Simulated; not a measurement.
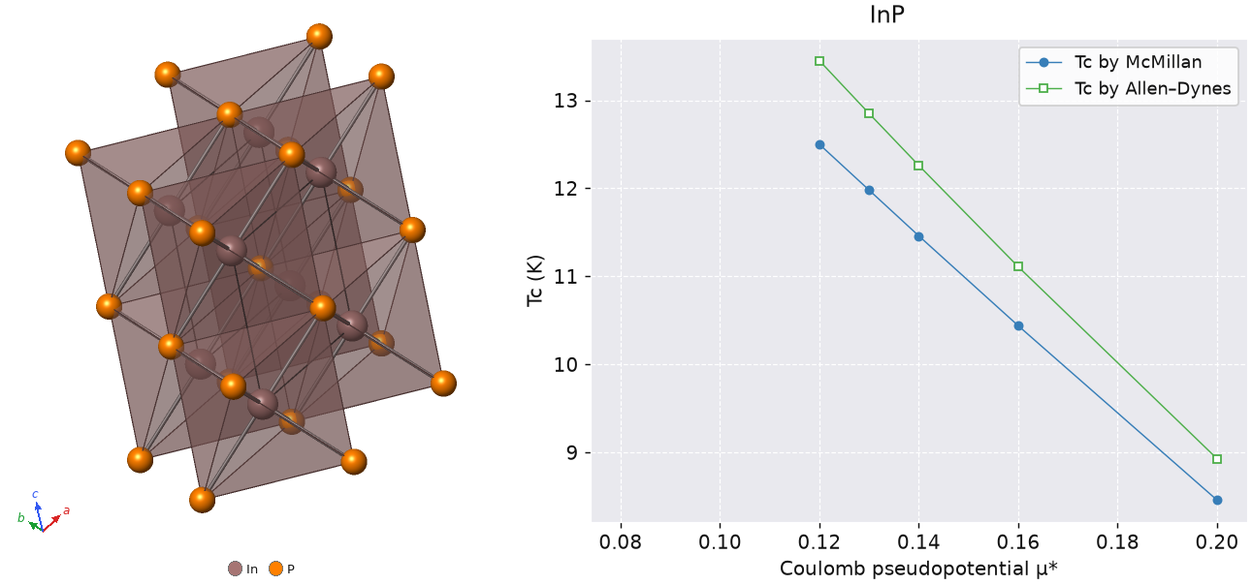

The plot gives the computed Tc by McMillan and Tc by Allen–Dynes against Coulomb pseudopotential μ* for InP, space group Fm-3m (No. 225). The cell is drawn beside the plot.

Structure:
```yaml
crystal:
  lattice:
    - [0.00000, 2.76995, 2.76995]
    - [2.76995, 0.00000, 2.76995]
    - [2.76995, 2.76995, 0.00000]
  atoms:
    - { symbol: In, position: [0.00000, 0.00000, 0.00000] }
    - { symbol: P, position: [0.50000, 0.50000, 0.50000] }
```

Computed with an electronic-structure code: plane-wave density functional theory, PAW datasets, Methfessel-Paxton smearing 0.2 eV: electron-phonon coupling from a displaced supercell and closed forms of the transition temperature against the Coulomb pseudopotential; spin fluctuations left out. Level: PBE, no spin polarisation.

PAW set soft_2; wave cutoff 420 eV; k mesh 10×10×10; supercell (2, 2, 2); fine mesh 20×20×20.

The points at Coulomb pseudopotential μ* 0.08 and 0.10 are left out of the plot. What values does the calculation give there?

```csv
Coulomb pseudopotential μ*,Tc by McMillan (K),Tc by Allen–Dynes (K)
0.08,14.62,15.95
0.10,13.56,14.68
```

Note: no spin-orbit coupling, which matters for these elements; not converged in the fine mesh; small supercell, couplings not converged in it.

Time and hardware: the PBE phonon run behind this took 19 s of wall time on 8 threads of AMD EPYC 9R45 (Zen 5), with a peak memory of 1.9 GiB. The command was `dft run input.yaml --threads 8 --pin off --max-ram 15360MiB --backend cpu --events-out ev --progress --plain --runs-dir out`. The host was shared, so the time is rough. The program was a development build.
